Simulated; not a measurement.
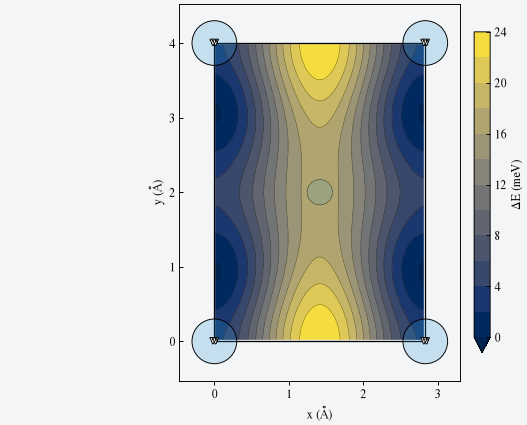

CO on a W(110) slab cut from the Fm-3m phase, its upper half relaxed before the scan (16 atoms of substrate and one adsorbate in a 2 × 2 cell). CO (O end down) is moved over the surface cell at a fixed height above a rigid substrate; the origin of the map has the adsorbate above W13; the height is held at 3.10 Å. Places are given modulo a cell vector. The map is drawn in real space over the plane of the surface. The grid has 6 × 10 points; 24 points were computed and 36 follow by symmetry. Places are given in fractions of the 1 × 1 surface cell. All energies are given in meV relative to the lowest grid point. At a fixed height the lowest place need not be the adsorption site. The runs have no spin polarisation; a magnetic state may lie lower. These are results of DFT PBE+D3(BJ), scalar-relativistic, plane waves, PAW, not measurements. Settings: cutoff 420 eV, k-mesh 5×4×1, gaussian smearing 0.1 eV, no spin polarisation.

The picture shows filled contours, labelled circles for the atoms of the top layer and small ones for the second layer, the outline of one cell of the plane. Between grid points the surface is interpolated.

The lowest grid point is at (0/6, 2/10) of the cell vectors; the map holds 2 wells of about this depth. The highest grid point, a bridge site between two W atoms, (3/6, 0/10) of the cell vectors, lies 24.0 meV above the lowest. On the interpolated surface the easiest way out of the lowest well to a well of about the same depth near (0/6, 8/10) of the cell vectors passes a barrier of about 3.9 meV, counted from the interpolated bottom of the well.

The scan is repeated with another setting: the height is held at 3.70 Å; all else is set up alike.

What will the new map look like?

The minimum (interpolated where it lies between grid points) moves from about (0.00, 0.23) of the cell vectors to the top site over a surface W atom, (0/6, 0/10) of the cell vectors. The highest place moves from a bridge site between two W atoms, (3/6, 0/10) of the cell vectors to a fourfold hollow over a second-layer W atom, (3/6, 5/10) of the cell vectors. The span from the lowest to the highest grid point shrinks from 24.0 to 6.7 meV. The easiest pass out of the lowest well goes from about 3.9 to about 3.7 meV on the interpolated surfaces.

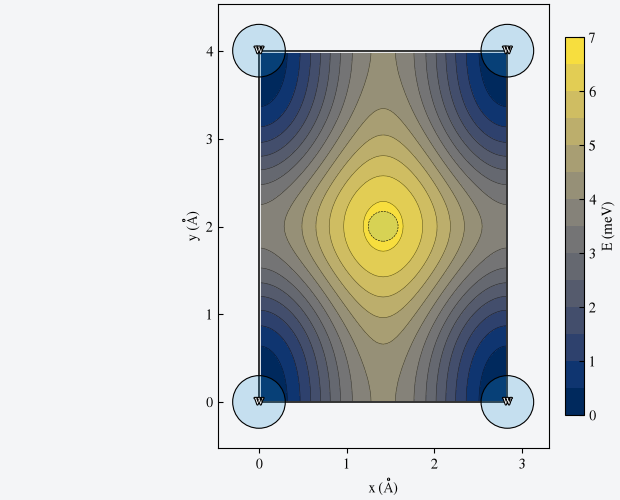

The map after the change, on a colour scale of its own. In the figure: filled contours, labelled circles for the atoms of the top layer and small ones for the second layer, the outline of one cell of the plane. Between grid points the surface is interpolated.

PAW datasets: the set soft_1.

Timing: of two timed runs behind this (inputs of 18 atoms), the shorter took 13 min of wall time and the longer 14 min, on 4 threads of Intel Xeon 6975P-C (Granite Rapids). Launch command: `dft run input.yaml --threads 4 --pin off --max-ram 12288MiB --backend cpu --events-out ev --progress --plain --runs-dir out`. The hosts were shared, and the program was a development build.
